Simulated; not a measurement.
Input of the run:

```yaml
crystal:
  lattice:
    - [-2.0025, 2.0025, 4.915]
    - [2.0025, -2.0025, 4.915]
    - [2.0025, 2.0025, -4.915]
  atoms:
    - { symbol: Lu, position: [0.0, 0.0, 0.0] }
    - { symbol: Rh, position: [0.25, 0.75, 0.5] }
    - { symbol: Rh, position: [0.75, 0.25, 0.5] }
    - { symbol: Si, position: [0.638, 0.638, 0.0] }
    - { symbol: Si, position: [0.362, 0.362, 0.0] }
hamiltonian:
  xc: r2scan
  pseudopotentials: { kind: paw_fr }
magnetization:
  noncollinear: true
  spin_orbit: true
kpoints:
  mp_grid: { grid: [7, 7, 7] }
  band_path:
    path:
      - [[0.0, 0.0, 0.0], [0.0, 0.0, 0.5], [-0.082998073, 0.082998073, 0.5], [-0.2914990365, 0.2914990365, 0.2914990365], [0.0, 0.0, 0.0], [0.5, 0.5, -0.5], [0.2914990365, 0.7085009635, -0.2914990365], [0.0, 0.5, 0.0], [0.25, 0.25, 0.25], [0.5, 0.5, -0.082998073], [0.5, 0.5, -0.5]]
      - [[0.0, 0.0, 0.5], [0.25, 0.25, 0.25]]
    npoints: 14
scf:
  occupations: { method: fermi_dirac, width: 0.05 }
  n_extra_bands: 12
output:
  forces: true
  stress: true
  eigenvalues: true
  fatbands: true
```

System: LuRh2Si2, space group I4/mmm (No. 139), 5 atoms in the primitive cell.

Method: r2SCAN, built-in PAW, spin-orbit coupling, no magnetisation, 7×7×7 k mesh, 500 eV cutoff, Fermi-Dirac smearing of 0.05 eV.

What will the band structure look like? The path is Γ–X–Y–Σ–Γ–Z–Σ1–N–P–Y1–Z|X–P.

A metal: 6 spinor bands cross the Fermi level along this path (the two partners of a degenerate pair count as two). Bands cross the Fermi level on Γ–X, Y–Σ, Σ–Γ, Γ–Z, Z–Σ1, Σ1–N, N–P and Y1–Z, and not on X–Y, P–Y1 and X–P. At Σ1 the nearest levels lie 3.13 eV below and 0.35 eV above the Fermi level.

Forces of over 1 eV/Å show positions far from the minimum, so gaps and moduli don't describe the material at rest. The PAW data sets were made with another functional. The k mesh is thin for a metal, so its Fermi level is uncertain. Semilocal functionals put the filled 4f levels of Lu too high. The cell is at 9 GPa in this functional. In reduced coordinates of the cell that was run, X is (0, 0, 0.5), Y is (−0.083, 0.083, 0.5), Σ is (−0.291, 0.291, 0.291), Z is (0.5, 0.5, −0.5), Σ1 is (0.291, 0.709, −0.291), N is (0, 0.5, 0), P is (0.25, 0.25, 0.25) and Y1 is (0.5, 0.5, −0.083).

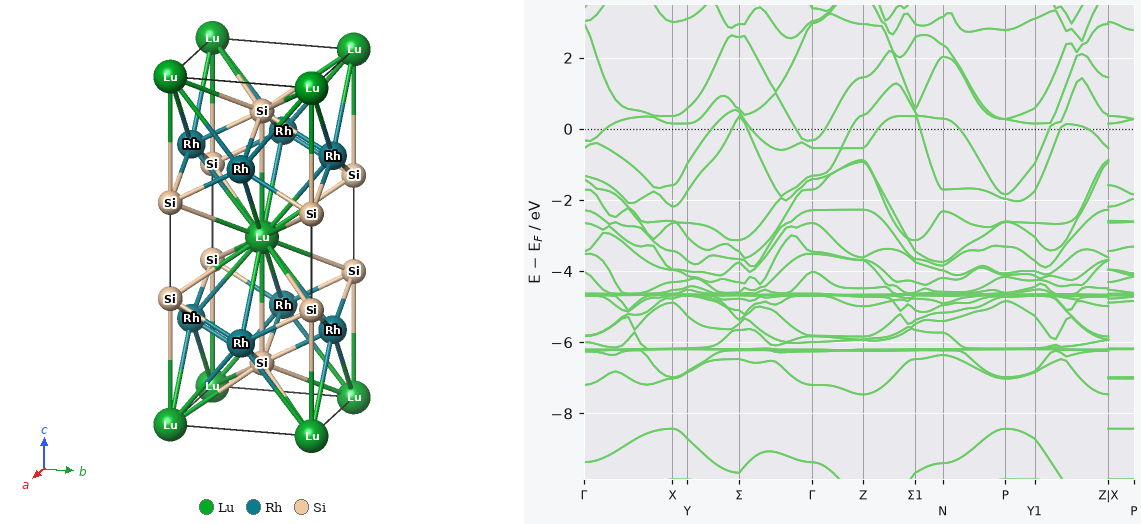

Band structure, beside the structure. Energies are counted from the Fermi level.

Timing: the r2SCAN band structure with spin-orbit coupling behind this (5 atoms in its input) took 2.2 min on 2 threads of Intel Xeon 6975P-C (Granite Rapids), with a peak memory of 1.6 GiB. Launch command: `dft run input.yaml --threads 2 --pin off --max-ram 5632MiB --backend cpu --events-out ev --progress --plain --runs-dir out`. The host was shared, so the time is rough. The program was a development build.
